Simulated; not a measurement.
Cell and atoms:

```cif
data_structure
_symmetry_space_group_name_H-M 'I 4/m m m'
_symmetry_Int_Tables_number 139
_cell_length_a 4.0171
_cell_length_b 4.0171
_cell_length_c 5.8995
_cell_angle_alpha 90.000
_cell_angle_beta 90.000
_cell_angle_gamma 90.000
_cell_volume 95.20
loop_
_atom_site_label
_atom_site_type_symbol
_atom_site_symmetry_multiplicity
_atom_site_Wyckoff_symbol
_atom_site_fract_x
_atom_site_fract_y
_atom_site_fract_z
_atom_site_occupancy
Ca1 Ca 2 a 0.00000 0.00000 0.00000 1
F1 F 4 d 0.00000 0.50000 0.25000 1
```

Summarise the structure in words.

The compound is CaF$_{2}$. Its lattice is body-centred tetragonal, its space group I4/mmm (No. 139). Counting shared atoms by their share gives 2 Ca, 4 F, or 6 atoms. The coordination shell of Ca holds eight F in a cubic arrangement at 2.49 Å. The coordination shell of F holds four Ca in a tetrahedral arrangement at 2.49 Å. The bonds build a three-dimensional framework.

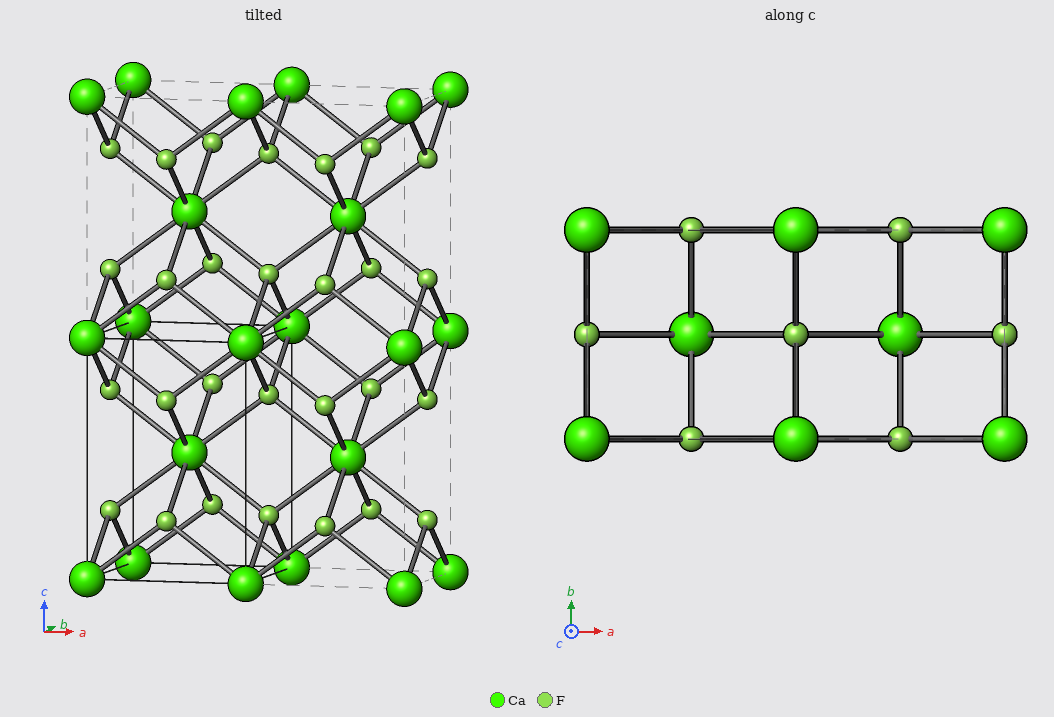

Drawn in the ball-and-stick manner and seen slightly off an axis and along the c axis. The structure is repeated 2×1×2 times; solid lines mark one conventional unit cell.

The cell started as a structure as deposited in the Crystallography Open Database. The cell was then strained or its atoms displaced on purpose. A calculation with the program used it as input.

At this level of theory the cell isn't at rest (stretched, at -14 GPa), so its distances can differ from those at equilibrium, the more so the softer the solid.

The LDA single point behind this (3 atoms in its input) took 1.4 s of wall time on one thread (processor not recorded). Launch command: `dft run input.yaml --threads 1 --pin off --max-ram 1228MiB --backend cpu --events-out ev --progress --plain --runs-dir out`. The program was a development build.
